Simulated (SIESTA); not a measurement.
**Energy of TiSi along an even scaling of the cell**

System: TiSi (Cmmm, 2 atoms in the cell).
Method: Kohn-Sham DFT of a periodic cell, PBEsol, PseudoDojo 0.4 standard, converted to PSML, no spin polarisation (SIESTA 5.4.2).

The 7 runs differ only in the geometry, by an even scaling of the cell at fixed fractional positions. The structure derives from a Materials Project entry.

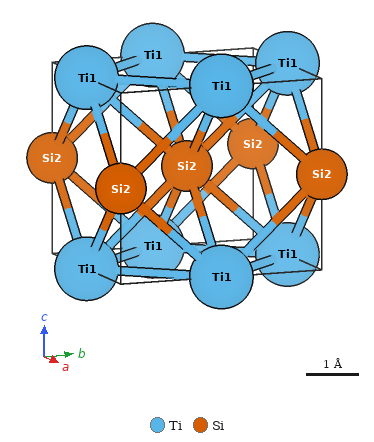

Figure 1. The structure of run 4 (ball-and-stick view of the cell 2 times as large as that of the calculation, set on its symmetry axes, seen slightly off an axis; atoms are numbered from 1 in the order of the input). An atom can appear more than once, as a periodic image.

**Input of run 4**
```
SystemName                      TiSi
SystemLabel                     TiSi
NumberOfSpecies                 2
NumberOfAtoms                   2
%block ChemicalSpeciesLabel
  1  22 Ti
  2  14 Si
%endblock ChemicalSpeciesLabel

LatticeConstant                 1.0 Ang
%block LatticeVectors
     1.8161780000    -2.1176240000     0.0000000000
     1.8161780000     2.1176240000     0.0000000000
     0.0000000000     0.0000000000     3.8039340000
%endblock LatticeVectors
AtomicCoordinatesFormat         Fractional
%block AtomicCoordinatesAndAtomicSpecies
     0.5000000000     0.5000000000     0.0000000000  1  Ti
     0.0000000000     0.0000000000     0.5000000000  2  Si
%endblock AtomicCoordinatesAndAtomicSpecies

%block kgrid.MonkhorstPack
   10   0   0  0.0
    0  10   0  0.0
    0   0   7  0.0
%endblock kgrid.MonkhorstPack
XC.Functional                   GGA
XC.Authors                      PBEsol
PAO.BasisSize                   DZP
PAO.EnergyShift                 0.003 Ry
Mesh.Cutoff                     800 Ry
OccupationFunction              FD
ElectronicTemperature           0.05 eV
MaxSCFIterations                120
SCF.MustConverge                false
SCF.Mixer.Method                Pulay
SCF.Mixer.Weight                0.25
SCF.Mixer.History               8
SCF.DM.Tolerance                5.0e-05
SCF.H.Tolerance                 1.0e-03 eV
WriteForces                     true
Charge.Mulliken                 end
%block PAO.Basis
  Ti 5
  n=3 0 2
    3.151 0.000
  n=4 0 2
    8.703 0.000
  n=3 1 2
    3.568 0.000
  n=4 1 1
    8.703
  n=3 2 2
    6.267 0.000
%endblock PAO.Basis
```

Command:
```bash
siesta TiSi.fdf > TiSi.out 2>&1
```

Lattice vectors (Å) and fractional positions of run 4:
```
   1.816178   -2.117624    0.000000
   1.816178    2.117624    0.000000
   0.000000    0.000000    3.803934
Ti  0.500000  0.500000  0.000000
Si  0.000000  0.000000  0.500000
```

Run 3 differs from it as follows:
```diff
-     1.8161780000    -2.1176240000     0.0000000000
-     1.8161780000     2.1176240000     0.0000000000
-     0.0000000000     0.0000000000     3.8039340000
+     1.8039885186    -2.1034113302     0.0000000000
+     1.8039885186     2.1034113302     0.0000000000
+     0.0000000000     0.0000000000     3.7784034724
```

**Results, with one run withheld**

| run | volume per atom (Å³) | free energy per atom, from the lowest run given (meV) | pressure (GPa) |
| --- | --- | --- | --- |
| 1 | 13.752 | 6.67 | 5.37 |
| 2 | 14.045 | 0.00 | 2.01 |
| 3 | 14.337 | ? | ? |
| 4 | 14.630 | 3.61 | −3.78 |
| 5 | 14.922 | 12.87 | −6.30 |
| 6 | 15.215 | 26.47 | −8.54 |
| 7 | 15.508 | 43.95 | −10.54 |

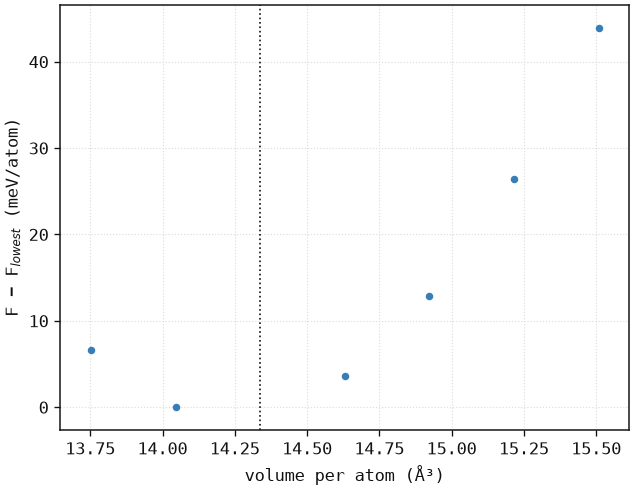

Figure 2. Free energy per atom of the runs given; the dotted line marks run 3.

Fit the runs given and predict run 3.

A cubic polynomial in V^(−2/3) (the Birch–Murnaghan form), fitted to the 6 runs given, misses them by at most 0.02 meV per atom. With x = V^(−2/3) − 0.16697 Å⁻², it reads F = 4.2926 − 3321.5 x + 5.0419e+05 x² − 58294 x³ (meV per atom). At run 3 it gives −0.84 meV per atom, and the run itself gives −0.82. The slope of the fit gives a pressure −dF/dV of −1.04 GPa there, and the run prints −1.03 GPa. The fit has its minimum at 14.233 Å³ per atom, where V d²F/dV² gives 146 GPa. Cell shape and fractional positions are held, so this is the stiffness under even scaling; the relaxed bulk modulus wasn't computed.

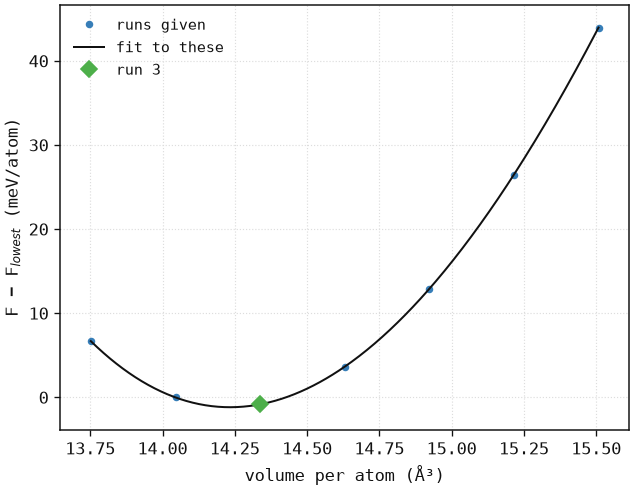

Figure 3. The fit and the withheld run.

**Some lines of the output (run 3)**
```
[...]
outcell: Cell volume (Ang**3)        :     28.6745
stepf: Fermi-Dirac step function
siesta: Etot    =     -1729.180353
siesta: FreeEng =     -1729.187334
        iscf     Eharris(eV)        E_KS(eV)     FreeEng(eV)     dDmax    Ef(eV) dHmax(eV)
siesta: E_KS(eV) =            -1729.7230
siesta: E_KS - E_eggbox =     -1729.7230
siesta: Etot    =     -1729.723008
siesta: FreeEng =     -1729.731804
siesta:         Fermi =      -6.884924
siesta: Cell volume =         28.674530 Ang**3
    Orbital volume contribution        =           2.639859 eV
```

Notes: Points of doubt noted for this run: mulliken charges of long orbitals. With a small basis of atomic orbitals these values can differ much from converged plane-wave results.

Run times: 7 timed runs behind this (PBEsol single point; inputs of 2 atoms) took 2.2 to 2.3 min of wall time each (median 2.2 min), on one thread of Intel Xeon Platinum 8259CL (Skylake/Cascade Lake). The hosts were shared with other jobs, which can slow a run.
